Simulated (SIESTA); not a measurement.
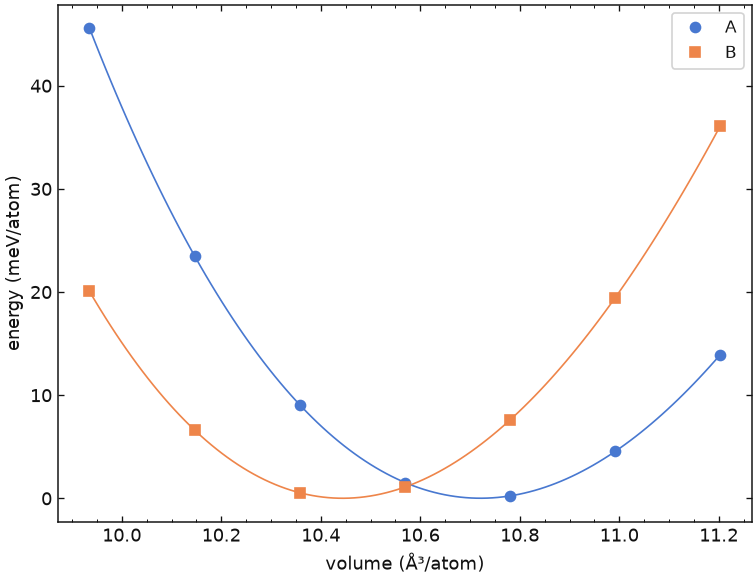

The figure compares two calculations of the energy against volume, each curve from its own zero. The first is for LiTaO₃, space group R3c (No. 161).

The cell holds 10 atoms.

Method: DFT in numerical atomic orbitals with pseudopotentials, no spin polarisation; energies at scaled volumes of the given cell, shape and fractions fixed, counted from the fit's minimum, third-order Birch-Murnaghan fit (SIESTA 5.4.2). Level: PBEsol.

```json
{"setting": "k mesh", "value": "4×4×4"}
{"setting": "occupations", "value": "Fermi–Dirac"}
{"setting": "smearing width", "value": "0.05 eV"}
{"setting": "potentials", "value": "PseudoDojo 0.4 standard, converted to PSML, two zetas on semicore shells"}
{"setting": "program settings", "value": "basis DZP, mesh cutoff 800 Ry"}
```

In the second, the level changes from PBEsol to LDA.

Which of A and B is the second calculation, and what did the change do?

B. The equilibrium volume falls from 10.72 to 10.44 Å³/atom (−2.6 %) and the bulk modulus rises from 222 to 237 GPa (+6.8 %).

For both, limits of the calculation: mulliken charges of long orbitals; short basis over semicore shells; the atomic fractions, and in a volume scan the shape, are frozen while scaling, which makes layered, chain and framework solids too stiff.

V0 and the bulk modulus come from third-order Birch–Murnaghan fits.

Wall-clock times with 10 atoms in the input: LDA single point (7 runs), 2.6 to 3.1 min each; PBEsol single point (7 runs), 2.8 to 3.2 min each; LDA equation of state, 20 min; PBEsol equation of state, 21 min. They ran on one thread of Arm Neoverse V1. This isn't a like-for-like benchmark. The hosts were shared with other jobs, which can slow a run.
